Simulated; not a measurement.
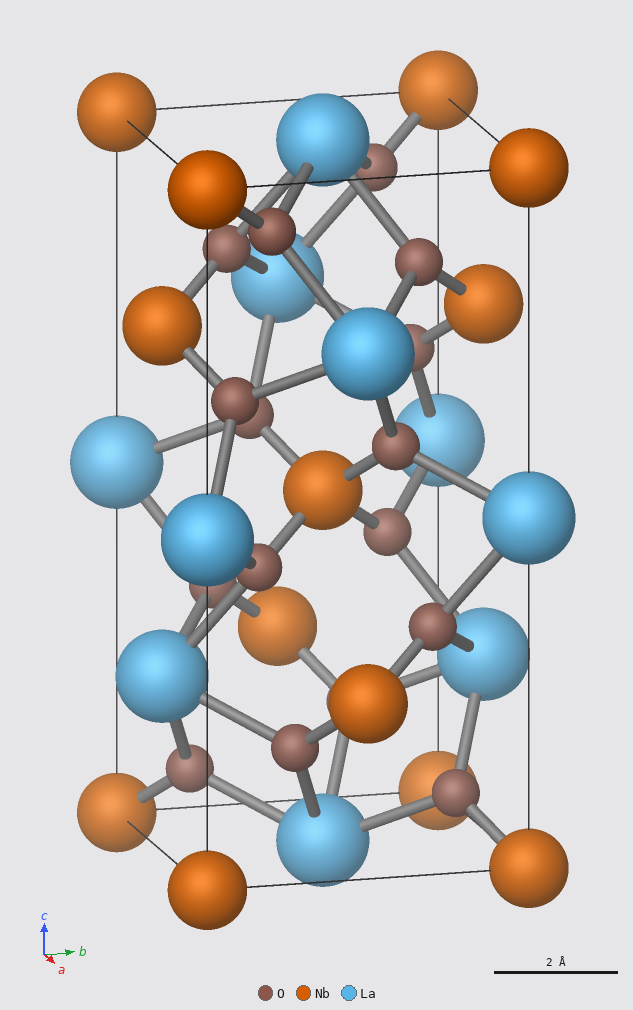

An orthographic ball-and-stick view of the structure, slightly off an axis. One drawn cell (a repeat of the simulation cell) is framed, with atoms on its boundary repeated.

LaNbO₄, a = 5.430 Å, b = 5.434 Å, c = 11.740 Å, α = 90.00°, β = 90.00°, γ = 90.04°. Within 0.01 Å the space group is I4_1/a (No. 88), body-centred tetragonal. It goes back to a structure as deposited in the Crystallography Open Database. Earlier steps of the study may have refined or changed the cell and positions. It went into a calculation with the program.

This one geometry was computed with an electronic-structure code (DFT, plane waves, PAW) at five levels of theory: PBEsol, LDA, r2SCAN, PBE and PBE with spin-orbit coupling.

### Which level gives the highest pressure at this volume, and what does that say about its equilibrium volume?

Highest: PBE (0.0 GPa) and PBE with spin-orbit coupling (0.0 GPa), which points to the largest equilibrium volume. Lowest, with the smallest volume: LDA (-9.1 GPa). Levels within 0.5 GPa of each other can't be told apart.

### How does the band gap change with the level of theory?

LDA: a gap of 4.09 eV on the k-mesh; PBEsol: a gap of 4.12 eV on the k-mesh; PBE with spin-orbit coupling: a gap of 4.15 eV on the k-mesh; PBE: a gap of 4.15 eV, indirect; r2SCAN: a gap of 4.62 eV on the k-mesh.

### Collect the results in a table.

| level | cutoff (eV) | k-mesh of the run's cell | gap (eV) | pressure (GPa) |
| --- | --- | --- | --- | --- |
| PBEsol | 420 | 6×6×6 | 4.12 | -5.1 |
| LDA | 420 | 6×6×6 | 4.09 | -9.1 |
| r2SCAN | 500 | 6×6×6 | 4.62 | -2.8 |
| PBE | 420 | 6×6×6 | 4.15 | 0.0 |
| PBE with spin-orbit coupling | 420 | 6×6×6 | 4.15 | 0.0 |

Gaps are taken on the k-mesh, the band path or extra points of each run.

Wall-clock times with 12 atoms in the input: LDA single point, 17 s; PBEsol single point, 17 s; r2SCAN single point, 38 s; PBE single point, 69 s; PBE single point with spin-orbit coupling, 3.2 min. They ran on 4 threads of Arm Neoverse V1. Launch command: `dft run input.yaml --threads 4 --pin off --max-ram 8192MiB --backend cpu --events-out ev --progress --plain --runs-dir out`. Each time covers all that its run computed. The hosts were shared, and the program was a development build.
